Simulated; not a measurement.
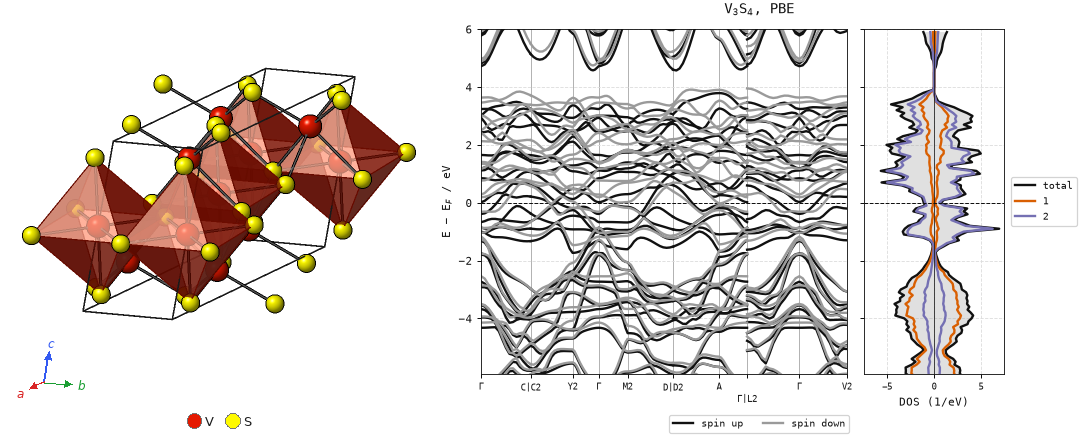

Band structure and density of states, beside the structure. Energies are counted from the Fermi level. The partial curves are projected on Löwdin-orthogonalised atomic shells. Spin-down states are drawn negative.

Structure: V3S4, space group C2/m (No. 12), 7 atoms in the cell; a = 6.51 Å, b = 6.51 Å, c = 5.86 Å, α = 114.49°, β = 114.49°, γ = 28.88°.

DFT PBE, scalar-relativistic, plane waves, PAW, spin-polarised, 12×12×8 k mesh, 420 eV cutoff.

Question: Assign each number in the legend. The candidates: S, V.

Answer: 1 is S; 2 is V.

Question: Is there a gap at the Fermi level?

Answer: A metal: bands cross the Fermi level along this path.

Timing: the run behind this (7 atoms in its input, 3 SCF iterations) needed 95 s on 4 threads of AMD EPYC 7R43 (Zen 3), with a peak memory of 2.7 GiB. The host was shared with other jobs. The program was a development build.
